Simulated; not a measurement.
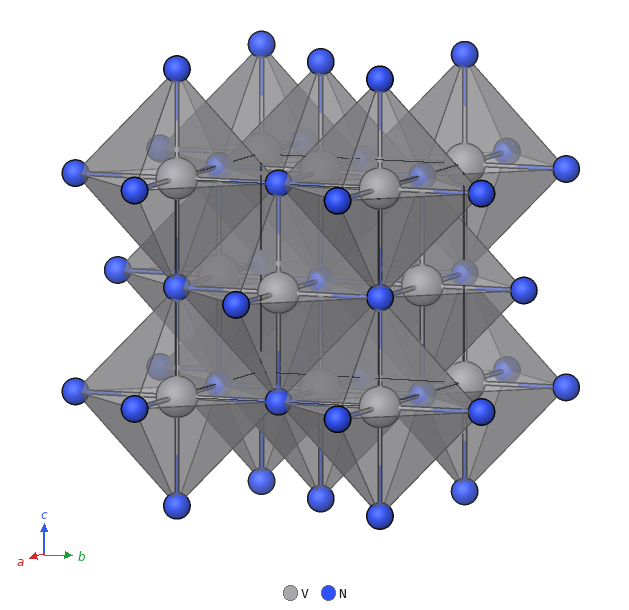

Structure drawing (polyhedral), viewed slightly off an axis. The edges of the conventional unit cell are marked. Some atoms of the next cells are drawn as well.

The stoichiometry is VN. It belongs to space group Fm-3m (No. 225) and has a face-centred cubic lattice. The structure is of the kind named rock salt (NaCl type). Counting shared atoms by their share gives 4 V, 4 N, or 8 atoms. The polyhedra are VN6 octahedra; they share corners and edges. V is coordinated by six N in an octahedral arrangement. About every N there are six V in an octahedral arrangement. Some metal-metal contacts may not be counted. The bonds build a three-dimensional framework.

The structure comes from a structure based on an entry of the Crystallography Open Database. Earlier steps of the study may have refined or changed the cell and positions. It went into a calculation with the program.

A run of the PBE single point behind this (6 atoms in its input) took 3.3 s of wall time on 2 threads of Intel Xeon 6975P-C (Granite Rapids), with a peak memory of 0.5 GiB. The host was shared, so the time is rough. The program was a development build.
